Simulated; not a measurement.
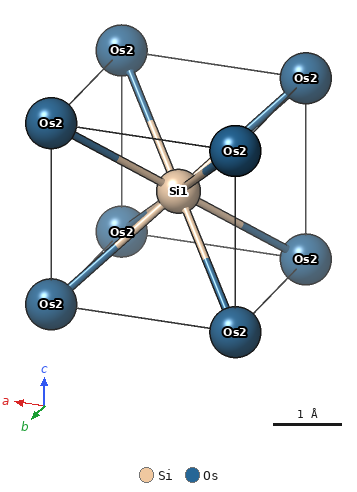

Fig. 1: The input geometry of run A (ball-and-stick view of the cell of the calculation, seen at an oblique angle; atoms are numbered from 1 in the order of the input). An atom can appear more than once, as a periodic image.

**OsSi: a changed input and its effect**

System: OsSi (Pm-3m, 2 atoms in the cell).
Method of run A: DFT, r2SCAN, PAW with the program's default frozen-core files, scalar-relativistic; relaxation of cell and atoms, no spin polarisation.

The structure derives from a Materials Project entry. Text and figures count atoms from 1; the logs count them from 0 in places.

Input, run A:
```yaml
crystal:
  lattice:
    - [2.937789, 0.0, 0.0]
    - [0.0, 2.937789, 0.0]
    - [0.0, 0.0, 2.937789]
  atoms:
    - { symbol: Si, position: [0.5, 0.5, 0.5] }
    - { symbol: Os, position: [0.0, 0.0, 0.0] }
kpoints:
  mp_grid: { grid: [12, 12, 12] }
scf:
  occupations: { method: fermi_dirac, width: 0.1 }
hamiltonian:
  xc: r2scan
  pseudopotentials: { kind: paw }
relax:
  f_tol: 0.002
  max_steps: 80
  cell: {}
output:
  forces: true
  stress: true
  write_density: true
  write_potential: true
  elf: true
  volumetric_format: npy
```

Command:
```bash
dft run input.yaml --threads 1 --pin off --max-ram 3072MiB --backend cpu --events-out ev --progress --plain --runs-dir out
```

Hardware: 1 thread of Intel Xeon (Granite Rapids), 32 GiB of memory available, shared host.

Output, shortened to warnings, some set-up lines, iterations and results (run A):
```
Basis set: ecut = 500 eV, 619 PW (Γ), exchange–correlation on 96×96×96 points (64 copies of the dense FFT grid, shifted against one another)
Symmetry: 48 space group operations
k-points: 84 of 1728
Initial density: superposition of atomic densities (neutral atoms: chi_scale 0, normalization atom), corrected by the library's trained network
[...]
SCF iter   1: F=—  HF=-12037.351899 eV  |F-HF|=—  |Δ(HF+E_count)|=         —  Δρ=8.54e-3  dr2=9.25e-3  dr2_τ=5.13e-2  ethr=1.77e-3  ⟨swp⟩=5.1  Hψ=6315  notcnv=0
SCF iter   2: F=—  HF=-12037.392018 eV  |F-HF|=—  |Δ(HF+E_count)|=   4.01e-2  Δρ=5.47e-3  dr2=3.34e-3  dr2_τ=2.76e-4  ethr=4.63e-5  ⟨swp⟩=2.0  Hψ=2686  notcnv=0
SCF iter   3: F=—  HF=-12037.393720 eV  |F-HF|=—  |Δ(HF+E_count)|=   1.70e-3  Δρ=3.16e-3  dr2=3.85e-3  dr2_τ=7.87e-4  ethr=1.67e-5  ⟨swp⟩=2.1  Hψ=1879  notcnv=0
SCF iter   4: F=—  HF=-12037.392725 eV  |F-HF|=—  |Δ(HF+E_count)|=   9.95e-4  Δρ=7.31e-4  dr2=3.43e-5  dr2_τ=8.67e-6  ethr=1.67e-5  ⟨swp⟩=2.2  Hψ=1578  notcnv=0
SCF iter   5: F=—  HF=-12037.392751 eV  |F-HF|=—  |Δ(HF+E_count)|=   2.56e-5  Δρ=1.13e-4  dr2=2.86e-6  dr2_τ=4.41e-7  ethr=1.71e-7  ⟨swp⟩=2.1  Hψ=1716  notcnv=0
[... 16 lines ...]
SCF iter   3: F=—  HF=-12037.392874 eV  |F-HF|=—  |Δ(HF+E_count)|=   2.30e-9  Δρ=4.07e-6  dr2=4.33e-9  dr2_τ=8.30e-10  ethr=3.19e-11  ⟨swp⟩=2.1  Hψ=1726  notcnv=0
SCF iter   4: F=—  HF=-12037.392874 eV  |F-HF|=—  |Δ(HF+E_count)|=  3.51e-10  Δρ=4.90e-7  dr2=2.00e-11  dr2_τ=6.65e-12  ethr=1.00e-12  ⟨swp⟩=4.5  Hψ=5778  notcnv=0
SCF iter   5: F=-12037.392874 eV  HF=-12037.392874 eV  |F-HF|=3.64e-12  |Δ(HF+E_count)|=    0.00e0  Δρ=7.63e-8  dr2=5.39e-13  dr2_τ=8.27e-14  ethr=1.00e-12  ⟨swp⟩=5.0  …
SCF 4 converged in 5 iterations: F = -12037.392874 eV  dr2 = 5.39e-13
relax step   4: F+E_penalty+E_count = -12037.39287418 eV  Δ(F+E_penalty+E_count) = +2.043e-5 eV  max|allowed force component| = 1.479e-31 eV/Å  Δτ_max = 0.0000 Å  P = -0.003 …
basis re-selected at this cell: Δ(F+E_penalty+E_count) = +2.043e-5 eV, ΔP = -0.000 GPa vs the last step (what re-selecting the basis moved, of the pressure what is left beyond the Pulay correction that the steps carried, after the strain that the cell walked since its last selection, with what the …
SCF converged after 5 iterations
Free energy (F): -12037.392874 eV
Harris-Foulkes:  -12037.392874 eV  (|F-HF|=3.64e-12)
Internal energy: -12037.380263 eV  (E = F + TS)
E sigma→0 (E₀):  -12037.386568 eV
Entropy (-TS):   -0.012611 eV (-6.306 meV/atom)
Fermi energy:    20.766268 eV
--- Per-component energies (eV) ---
  E_band       = -106.666431
  E_kinetic    = 613.210540
  E_local      = -1147.698156  (includes V_loc(G=0)·N_el)
  E_nonlocal   = 21.346583
  E_hartree    = 487.703160
  E_xc         = -307.879496
  E_vxc        = -369.755797  (∫ρ·V_xc dr)
  E_paw        = -9559.099209  (= ΣΔE_a)
  E_vpaw       = -220.209370  (= ΣTr[D̂ρ^β])
  E_aug_tail   = -0.000130  (compensation charges beyond the density's cutoff)
  E_vtau       = 21.033585  (kinetic-family band-sum trace: ∫τ·v_τ [+ j·A + Jᵃ·Aᵃ] dr)
  E_ewald      = -2144.502110
  E_core_change = -0.461446  (= ΣΔE_core)
  E_smearing   = -0.012611  (= −TS)
  E_closure    = 0.000000  (closes the sum)
  Σ components = -12037.392874   (vs F -12037.392874, Δ=0.00e0)
--- Forces (eV/Å), atoms counted from 1 ---
  atom   1  Si     0.00000000     0.00000000    -0.00000000
  atom   2  Os    -0.00000000     0.00000000     0.00000000
  max |Σ_I F_I| component: 1.81e-31 eV/Å
--- Stress (GPa, compression-positive) ---
       -0.002569      -0.000000      -0.000000
       -0.000000      -0.002569      -0.000000
       -0.000000      -0.000000      -0.002569
  P = ⅓ Tr σ = -0.0026 GPa (-0.026 kbar)
--- Relaxed structure (3 steps of the walk, 3 accepted, 1 SCFs on fresh bases) ---
  F+E_penalty+E_count = -12037.39287418 eV   max|allowed force component| = 1.479e-31 eV/Å   (the final SCF, on the basis selected at the relaxed cell)
  cell:  # Å, volume = 25.2991 Å³
    - [2.9356336605669293, -6.419766481290786e-35, -6.419766481290786e-35]
    - [-6.419766481290786e-35, 2.9356336605669293, 0.0]
    - [-9.62964972193618e-35, 0.0, 2.9356336605669293]
  atoms:
    - { symbol: Si, position: [0.5, 0.5, 0.5] }
[...]
```

For run B the input was changed thus:
```diff
+  eigensolver: { kind: davidson }
+  dispersion: d3bj
-  write_density: true
-  write_potential: true
-  elf: true
-  volumetric_format: npy
```

Predict how the results change.

The total energies belong to different models, so their difference says nothing on which is more stable or more accurate. The volume per atom goes from 12.65 to 12.51 Å³. The SCF takes 26 iterations over all geometry steps against 18.

Output, shortened to warnings, some set-up lines, iterations and results (run B):
```
Warning: the engine holds no damping parameters fitted to this dispersion correction and functional, so the run takes those fitted to r2scan beside the three-body term, which d3bj leaves out (hamiltonian.dispersion, under Limitations)
Basis set: ecut = 500 eV, 619 PW (Γ), exchange–correlation on 96×96×96 points (64 copies of the dense FFT grid, shifted against one another)
Symmetry: 48 space group operations
k-points: 84 of 1728
Initial density: superposition of atomic densities (neutral atoms: chi_scale 0, normalization atom), corrected by the library's trained network
[...]
SCF iter   1: F=—  HF=-12037.917638 eV  |F-HF|=—  |Δ(HF+E_count)|=         —  Δρ=8.53e-3  dr2=9.09e-3  dr2_τ=5.13e-2  ethr=1.77e-3  ⟨swp⟩=5.7  Hψ=4709  notcnv=1
SCF iter   2: F=—  HF=-12037.957825 eV  |F-HF|=—  |Δ(HF+E_count)|=   4.02e-2  Δρ=5.47e-3  dr2=3.37e-3  dr2_τ=2.87e-4  ethr=4.54e-5  ⟨swp⟩=3.0  Hψ=2814  notcnv=0
SCF iter   3: F=—  HF=-12037.959464 eV  |F-HF|=—  |Δ(HF+E_count)|=   1.64e-3  Δρ=3.09e-3  dr2=3.65e-3  dr2_τ=7.80e-4  ethr=1.68e-5  ⟨swp⟩=3.0  Hψ=2468  notcnv=0
SCF iter   4: F=—  HF=-12037.958519 eV  |F-HF|=—  |Δ(HF+E_count)|=   9.45e-4  Δρ=7.31e-4  dr2=3.55e-5  dr2_τ=8.80e-6  ethr=1.80e-7  ⟨swp⟩=3.4  Hψ=4617  notcnv=0
SCF iter   5: F=—  HF=-12037.958548 eV  |F-HF|=—  |Δ(HF+E_count)|=   2.91e-5  Δρ=1.42e-4  dr2=4.29e-6  dr2_τ=7.10e-7  ethr=1.77e-7  ⟨swp⟩=3.0  Hψ=2604  notcnv=0
[... 26 lines ...]
SCF iter   4: F=—  HF=-12037.963225 eV  |F-HF|=—  |Δ(HF+E_count)|=   2.12e-9  Δρ=2.39e-6  dr2=1.44e-9  dr2_τ=2.85e-10  ethr=3.89e-11  ⟨swp⟩=2.0  Hψ=2025  notcnv=0
SCF iter   5: F=—  HF=-12037.963225 eV  |F-HF|=—  |Δ(HF+E_count)|=  1.46e-10  Δρ=4.53e-7  dr2=4.17e-11  dr2_τ=4.45e-12  ethr=1.00e-12  ⟨swp⟩=2.0  Hψ=4317  notcnv=0
SCF iter   6: F=-12037.963225 eV  HF=-12037.963225 eV  |F-HF|=3.64e-12  |Δ(HF+E_count)|=  3.64e-12  Δρ=1.13e-7  dr2=3.68e-12  dr2_τ=8.65e-13  ethr=1.00e-12  ⟨swp⟩=2.0  …
SCF 5 converged in 6 iterations: F = -12037.963225 eV  dr2 = 3.68e-12
relax step   5: F+E_penalty+E_count = -12037.96322493 eV  Δ(F+E_penalty+E_count) = +1.413e-4 eV  max|allowed force component| = 7.868e-31 eV/Å  Δτ_max = 0.0000 Å  P = -0.004 …
basis re-selected at this cell: Δ(F+E_penalty+E_count) = +1.413e-4 eV, ΔP = -0.004 GPa vs the last step (what re-selecting the basis moved, of the pressure what is left beyond the Pulay correction that the steps carried, after the strain that the cell walked since its last selection, with what the …
SCF converged after 6 iterations
Free energy (F): -12037.963225 eV
Harris-Foulkes:  -12037.963225 eV  (|F-HF|=3.64e-12)
Internal energy: -12037.951023 eV  (E = F + TS)
E sigma→0 (E₀):  -12037.957124 eV
Entropy (-TS):   -0.012202 eV (-6.101 meV/atom)
Fermi energy:    21.059978 eV
--- Per-component energies (eV) ---
  E_band       = -101.820406
  E_kinetic    = 614.058812
  E_local      = -1136.829797  (includes V_loc(G=0)·N_el)
  E_nonlocal   = 21.514261
  E_hartree    = 484.477138
  E_xc         = -308.215032
  E_vxc        = -370.232959  (∫ρ·V_xc dr)
  E_paw        = -9559.206107  (= ΣΔE_a)
  E_vpaw       = -220.338883  (= ΣTr[D̂ρ^β])
  E_aug_tail   = -0.000165  (compensation charges beyond the density's cutoff)
  E_vtau       = 21.053977  (kinetic-family band-sum trace: ∫τ·v_τ [+ j·A + Jᵃ·Aᵃ] dr)
  E_ewald      = -2152.715035
  E_disp       = -0.573652  (pairwise vdW)
  E_core_change = -0.461446  (= ΣΔE_core)
  E_smearing   = -0.012202  (= −TS)
  E_closure    = 0.000000  (closes the sum)
  Σ components = -12037.963225   (vs F -12037.963225, Δ=0.00e0)
--- Forces (eV/Å), atoms counted from 1 ---
  atom   1  Si     0.00000000    -0.00000000    -0.00000000
  atom   2  Os     0.00000000     0.00000000    -0.00000000
  max |Σ_I F_I| component: 1.58e-30 eV/Å
--- Stress (GPa, compression-positive) ---
       -0.003826       0.000000       0.000000
        0.000000      -0.003826       0.000000
        0.000000       0.000000      -0.003826
  P = ⅓ Tr σ = -0.0038 GPa (-0.038 kbar)
--- Relaxed structure (4 steps of the walk, 4 accepted, 1 SCFs on fresh bases) ---
  F+E_penalty+E_count = -12037.96322493 eV   max|allowed force component| = 7.868e-31 eV/Å   (the final SCF, on the basis selected at the relaxed cell)
  cell:  # Å, volume = 25.0107 Å³
    - [2.9244337846670194, -5.782805275725216e-34, -3.260037666280477e-35]
    - [-2.572922035079823e-34, 2.9244337846670194, 3.209883240645393e-35]
    - [-3.260037666280477e-35, 3.209883240645393e-35, 2.9244337846670194]
  atoms:
[...]
```

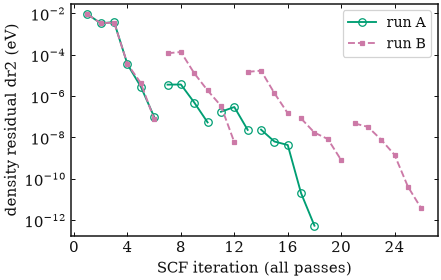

Fig. 2: Convergence of the two runs: density residual dr2 against the SCF iteration. A break in a curve parts two SCF passes. Run A takes 18 iterations in all, and run B takes 26.

The two runs side by side:

```csv
quantity,run A,run B
outcome,converged,converged
free energy per atom (eV),−6018.6964,−6018.9816
"energy per atom, smearing taken to zero (eV)",−6018.6933,−6018.9786
pressure (GPa),0.00,0.00
volume per atom (Å³),12.65,12.51
largest force (eV/Å),0.000,0.000
SCF iterations,18,26
irreducible k-points,84,84
wall time (shared host),7.3 s,8.9 s
```

For both runs: Spin–orbit coupling is left out, which matters for Os. For run B: Warnings: the dispersion correction has no parameters fitted for this combination and takes those fitted for r2SCAN with other terms.
